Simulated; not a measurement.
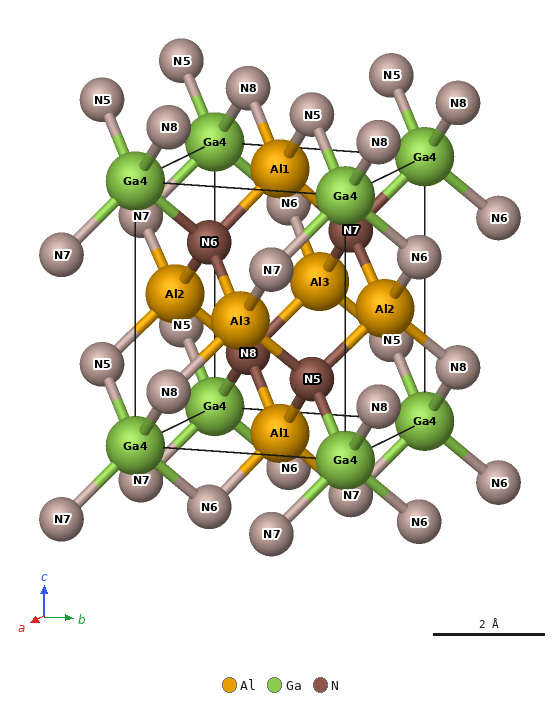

Figure 1. The structure (ball-and-stick view of the cell of the calculation, seen slightly off an axis; neighbours outside the cell are drawn fainter; atoms are numbered from 1 in the order of the input). Near neighbours in the crystal (not all of them lie inside the picture): Al has 4 N at 1.87 to 1.88 Å; Ga has 4 N at 1.93 Å; N has 3 Al at 1.87 to 1.88 Å and 1 Ga at 1.93 Å.

# Al$_{3}$GaN$_{4}$: a changed input and its effect

System: Al$_{3}$GaN$_{4}$ (P-42m, 8 atoms in the cell).
Method of run A: DFT PBEsol, scalar-relativistic, plane waves, PAW, no spin polarisation.

The structure derives from a Materials Project entry. Text and figures count atoms from 1; the logs count them from 0 in places.

### Input file, run A
```yaml
crystal:
  lattice:
    - [4.0726150986, 0.0, 0.0]
    - [0.0, 4.0726150986, 0.0]
    - [0.0, 0.0, 4.8855090723]
  atoms:
    - { symbol: Al, position: [0.5, 0.5, 0.0] }
    - { symbol: Al, position: [0.5, 0.0, 0.5] }
    - { symbol: Al, position: [0.0, 0.5, 0.5] }
    - { symbol: Ga, position: [0.0, 0.0, 0.0] }
    - { symbol: "N", position: [0.7447140287, 0.7447140287, 0.2552859713] }
    - { symbol: "N", position: [0.7447140287, 0.2552859713, 0.7447140287] }
    - { symbol: "N", position: [0.2552859713, 0.7447140287, 0.7447140287] }
    - { symbol: "N", position: [0.2552859713, 0.2552859713, 0.2552859713] }
basis:
  ecutwfc: 520.0
kpoints:
  mp_grid: { grid: [6, 6, 6] }
hamiltonian:
  xc: pbesol
scf:
  occupations: { method: gaussian, width: 0.05 }
output:
  forces: true
  stress: true
  eigenvalues: true
```

Launched with:
```bash
dft run input.yaml --threads 2 --pin off --max-ram 4096MiB --backend cpu --events-out ev --progress --plain --runs-dir out
```

Hardware: 2 threads of Arm Neoverse N1, 98 GiB of memory available, shared host.

### Output, shortened to warnings, some set-up lines, iterations and results (run A)
```
Basis set: ecut = 520 eV, 2163 PW (Γ), exchange–correlation on 64×64×80 points (8 copies of the dense FFT grid, shifted against one another)
Symmetry: 8 space group operations
k-points: 40 of 216 (time reversal used)
Initial density: superposition of atomic densities (neutral atoms: chi_scale 0, normalization atom), corrected by the library's trained network
[...]
SCF iter   1: F=—  HF=-6839.459301 eV  |F-HF|=—  |Δ(HF+E_count)|=         —  Δρ=1.11e-2  dr2=1.04e-1  ethr=1.77e-3  ⟨swp⟩=7.7  Hψ=6031  notcnv=0  defer=1
SCF iter   2: F=—  HF=-6839.429474 eV  |F-HF|=—  |Δ(HF+E_count)|=   2.98e-2  Δρ=1.94e-3  dr2=2.77e-3  ethr=2.47e-4  ⟨swp⟩=2.4  Hψ=2131  notcnv=0  defer=135
SCF iter   3: F=—  HF=-6839.429050 eV  |F-HF|=—  |Δ(HF+E_count)|=   4.24e-4  Δρ=9.78e-4  dr2=5.53e-4  ethr=6.59e-6  ⟨swp⟩=2.1  Hψ=1411  notcnv=0  defer=95
SCF iter   4: F=—  HF=-6839.428983 eV  |F-HF|=—  |Δ(HF+E_count)|=   6.69e-5  Δρ=9.76e-5  dr2=7.17e-6  ethr=1.32e-6  ⟨swp⟩=2.3  Hψ=1531  notcnv=0  defer=95
SCF iter   5: F=—  HF=-6839.428954 eV  |F-HF|=—  |Δ(HF+E_count)|=   2.92e-5  Δρ=6.95e-5  dr2=2.23e-6  ethr=1.71e-8  ⟨swp⟩=2.0  Hψ=1863  notcnv=0  defer=95
SCF iter   6: F=-6839.428951 eV  HF=-6839.428951 eV  |F-HF|=1.13e-8  |Δ(HF+E_count)|=   2.89e-6  Δρ=1.15e-5  dr2=9.18e-8  ethr=2.38e-10  ⟨swp⟩=7.5  Hψ=5575  notcnv=0
SCF 1 converged in 6 iterations: F = -6839.428951 eV  dr2 = 9.18e-8
SCF converged after 6 iterations
Free energy (F): -6839.428951 eV
Harris-Foulkes:  -6839.428951 eV  (|F-HF|=1.13e-8)
Internal energy: -6839.428951 eV  (E = F + TS)
E sigma→0 (E₀):  -6839.428951 eV
Fermi energy:    10.101020 eV
--- Per-component energies (eV) ---
  E_band       = 48.111982
  E_kinetic    = 729.565671
  E_local      = -3007.705831  (includes V_loc(G=0)·N_el)
  E_nonlocal   = 644.588424
  E_hartree    = 1324.266564
  E_xc         = -431.865972
  E_vxc        = -458.949248  (∫ρ·V_xc dr)
  E_paw        = -3810.115469  (= ΣΔE_a)
  E_vpaw       = -507.915083  (= ΣTr[D̂ρ^β])
  E_aug_tail   = 0.000024  (compensation charges beyond the density's cutoff)
  E_ewald      = -2289.195153
  E_core_change = 1.032790  (= ΣΔE_core)
  E_smearing   = -0.000000  (= −TS)
  E_closure    = -0.000000  (closes the sum)
  Σ components = -6839.428951   (vs F -6839.428951, Δ=0.00e0)
--- Forces (eV/Å), atoms counted from 1 ---
  atom   1  Al    -0.00000000     0.00000000     0.00000000
  atom   2  Al    -0.00000000     0.00000000     0.00000000
  atom   3  Al    -0.00000000     0.00000000     0.00000000
  atom   4  Ga    -0.00000000     0.00000000     0.00000000
  atom   5  N     -0.06632761    -0.06632761    -0.14290919
  atom   6  N     -0.06632761     0.06632761     0.14290919
  atom   7  N      0.06632761    -0.06632761     0.14290919
  atom   8  N      0.06632761     0.06632761    -0.14290919
  max |Σ_I F_I| component: 1.11e-16 eV/Å
--- Stress (GPa, compression-positive) ---
       22.403835       0.000000       0.000000
        0.000000      22.403835      -0.000000
        0.000000      -0.000000     -15.942715
  P = ⅓ Tr σ = 9.6217 GPa (96.217 kbar)
```

The input of run B differs as follows (lines with − go, lines with + come):
```diff
-    - [4.0726150986, 0.0, 0.0]
-    - [0.0, 4.0726150986, 0.0]
-    - [0.0, 0.0, 4.8855090723]
+    - [4.2324328358, 0.0, 0.0]
+    - [0.0, 4.2324328358, 0.0]
+    - [0.0, 0.0, 4.7784166716]
+  mixing: { preconditioner: kerker }
```

Predict how the results change.

With the same functional and potentials, run B lies 92.6 meV per atom lower. The gap on the mesh goes from 2.61 to 2.89 eV. The pressure goes from 9.62 to −0.99 GPa. The largest force goes from 0.171 to 0.113 eV/Å. The volume per atom goes from 10.13 to 10.70 Å³. The SCF takes 7 iterations against 6. The plane waves at Γ go from 2163 to 2289.

### Output, shortened to warnings, some set-up lines, iterations and results (run B)
```
Basis set: ecut = 520 eV, 2289 PW (Γ), exchange–correlation on 64×64×72 points (8 copies of the dense FFT grid, shifted against one another)
Symmetry: 8 space group operations
k-points: 40 of 216 (time reversal used)
Initial density: superposition of atomic densities (neutral atoms: chi_scale 0, normalization atom), corrected by the library's trained network
[...]
SCF iter   1: F=—  HF=-6840.199431 eV  |F-HF|=—  |Δ(HF+E_count)|=         —  Δρ=1.08e-2  dr2=1.04e-1  ethr=1.77e-3  ⟨swp⟩=7.2  Hψ=5876  notcnv=0
SCF iter   2: F=—  HF=-6840.171159 eV  |F-HF|=—  |Δ(HF+E_count)|=   2.83e-2  Δρ=2.53e-3  dr2=7.08e-3  ethr=2.48e-4  ⟨swp⟩=2.6  Hψ=2065  notcnv=0  defer=143
SCF iter   3: F=—  HF=-6840.169664 eV  |F-HF|=—  |Δ(HF+E_count)|=   1.49e-3  Δρ=1.07e-3  dr2=9.50e-4  ethr=1.68e-5  ⟨swp⟩=2.2  Hψ=1452  notcnv=0  defer=104
SCF iter   4: F=—  HF=-6840.169572 eV  |F-HF|=—  |Δ(HF+E_count)|=   9.20e-5  Δρ=2.98e-4  dr2=6.07e-5  ethr=2.26e-6  ⟨swp⟩=3.0  Hψ=1996  notcnv=0  defer=104
SCF iter   5: F=—  HF=-6840.169598 eV  |F-HF|=—  |Δ(HF+E_count)|=   2.64e-5  Δρ=1.20e-4  dr2=1.31e-5  ethr=1.45e-7  ⟨swp⟩=2.0  Hψ=1793  notcnv=0  defer=104
SCF iter   6: F=—  HF=-6840.169600 eV  |F-HF|=—  |Δ(HF+E_count)|=   1.17e-6  Δρ=2.68e-5  dr2=9.61e-7  ethr=3.11e-8  ⟨swp⟩=2.9  Hψ=1951  notcnv=0  defer=104
SCF iter   7: F=-6840.169599 eV  HF=-6840.169599 eV  |F-HF|=2.20e-8  |Δ(HF+E_count)|=   1.04e-7  Δρ=5.71e-6  dr2=4.76e-8  ethr=2.38e-10  ⟨swp⟩=8.9  Hψ=5019  notcnv=0
SCF 1 converged in 7 iterations: F = -6840.169599 eV  dr2 = 4.76e-8
SCF converged after 7 iterations
Free energy (F): -6840.169599 eV
Harris-Foulkes:  -6840.169599 eV  (|F-HF|=2.20e-8)
Internal energy: -6840.169599 eV  (E = F + TS)
E sigma→0 (E₀):  -6840.169599 eV
Fermi energy:    9.274013 eV
--- Per-component energies (eV) ---
  E_band       = 22.624201
  E_kinetic    = 720.868744
  E_local      = -3064.526104  (includes V_loc(G=0)·N_el)
  E_nonlocal   = 643.052226
  E_hartree    = 1343.031156
  E_xc         = -429.105141
  E_vxc        = -455.418589  (∫ρ·V_xc dr)
  E_paw        = -3809.351672  (= ΣΔE_a)
  E_vpaw       = -507.411055  (= ΣTr[D̂ρ^β])
  E_aug_tail   = 0.000019  (compensation charges beyond the density's cutoff)
  E_ewald      = -2245.171617
  E_core_change = 1.032790  (= ΣΔE_core)
  E_smearing   = -0.000000  (= −TS)
  E_closure    = -0.000000  (closes the sum)
  Σ components = -6840.169599   (vs F -6840.169599, Δ=0.00e0)
--- Forces (eV/Å), atoms counted from 1 ---
  atom   1  Al    -0.00000000     0.00000000     0.00000000
  atom   2  Al    -0.00000000     0.00000000     0.00000000
  atom   3  Al    -0.00000000     0.00000000     0.00000000
  atom   4  Ga    -0.00000000     0.00000000     0.00000000
  atom   5  N     -0.04213790    -0.04213790    -0.09636286
  atom   6  N     -0.04213790     0.04213790     0.09636286
  atom   7  N      0.04213790    -0.04213790     0.09636286
  atom   8  N      0.04213790     0.04213790    -0.09636286
  max |Σ_I F_I| component: 8.33e-17 eV/Å
--- Stress (GPa, compression-positive) ---
        6.299021       0.000000       0.000000
        0.000000       6.299021      -0.000000
        0.000000      -0.000000     -15.558785
  P = ⅓ Tr σ = -0.9869 GPa (-9.869 kbar)
```

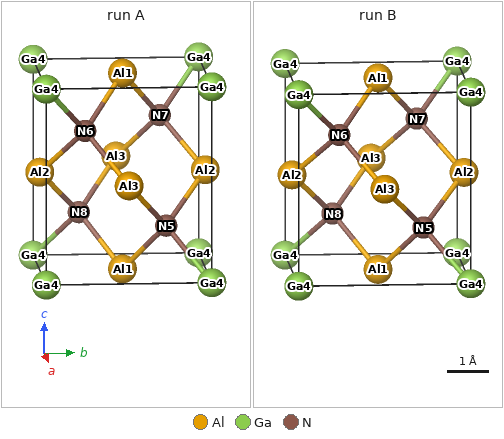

Figure 2. The two input geometries at one scale (ball-and-stick view of the cell of the calculation, seen at an oblique angle). No atom moves by more than 0.005 Å relative to the cell. The volume changes by +5.6 %, with a = b 4.073 → 4.232 Å (+3.9 %), c 4.886 → 4.778 Å (−2.2 %). Among the contacts that change: Al2–N5 1.872 → 1.899 Å, Ga4–N5 1.928 → 1.955 Å, Al1–N5 1.882 → 1.906 Å.

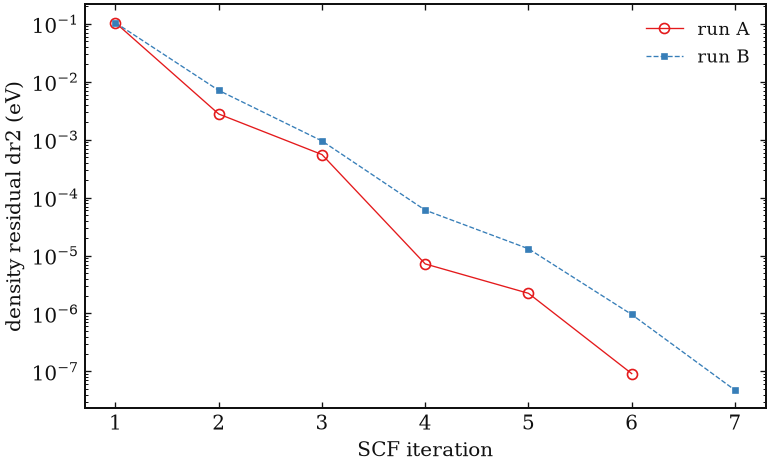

Figure 3. Convergence of the two runs: density residual dr2 against the SCF iteration. Run A takes 6 iterations in all, and run B takes 7.

### The two runs side by side

| quantity | run A | run B |
| --- | --- | --- |
| outcome | converged | converged |
| free energy per atom (eV) | −854.9286 | −855.0212 |
| gap on the mesh (eV) | 2.61 | 2.89 |
| pressure (GPa) | 9.62 | −0.99 |
| volume per atom (Å³) | 10.13 | 10.70 |
| largest force (eV/Å) | 0.171 | 0.113 |
| SCF iterations | 6 | 7 |
| irreducible k-points | 40 | 40 |
| plane waves at Γ | 2163 | 2289 |
| wall time (shared host) | 11 s | 11 s |
